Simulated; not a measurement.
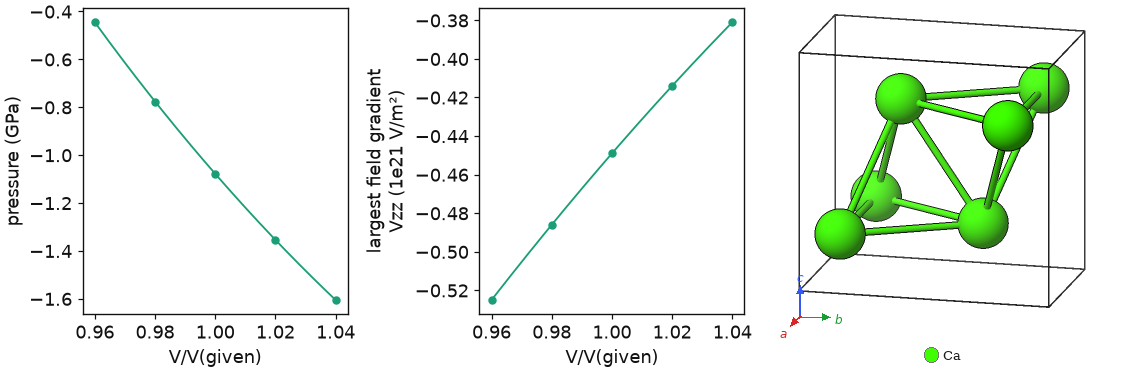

Plotted: pressure and largest field gradient Vzz against V/V(given) for Ca, space group Cmcm (No. 63). The conventional cell is drawn beside the plot.

Cell as given: a = 3.926 Å, b = 3.926 Å, c = 6.509 Å, α = 90.00°, β = 90.00°, γ = 119.72°; 2 atoms.

How it was computed, with an electronic-structure code: periodic Kohn-Sham DFT of a crystal at fixed atoms, scaled to the stated factor times the given cell; pressure positive in compression. Level: PBEsol.

- method: frozen-core PAW
- relativity: scalar
- k mesh: 11×11×6
- occupations: Fermi–Dirac
- smearing width: 0.05 eV
- wave cutoff: 420 eV
- PAW set: soft_2

V(given) is 43.57 Å³/atom.

Read off the course of the pressure.

Answer. It falls from −0.445 GPa at V/V(given) 0.96 to −1.605 GPa at 1.04.

How does the largest field gradient Vzz vary with V/V(given)?

Answer. It rises from −0.525 1e21 V/m² at V/V(given) 0.96 to −0.381 1e21 V/m² at 1.04.

Caveats: PAW files made with PBE; no gap: field gradients move with the k mesh; the volumes run don't bracket the minimum of the energy, so any equilibrium value is extrapolated; the atomic fractions, and in a volume scan the shape, are frozen while scaling, which makes layered, chain and framework solids too stiff.

Time and hardware: 5 timed runs behind this (inputs of 2 atoms) took 5.2 to 15 s of wall time each (median 7.2 s), on one thread (processor not recorded). Launch command: `dft run input.yaml --threads 1 --pin off --max-ram 2048MiB --backend cpu --events-out ev --progress --plain --runs-dir out`. The program was a development build.
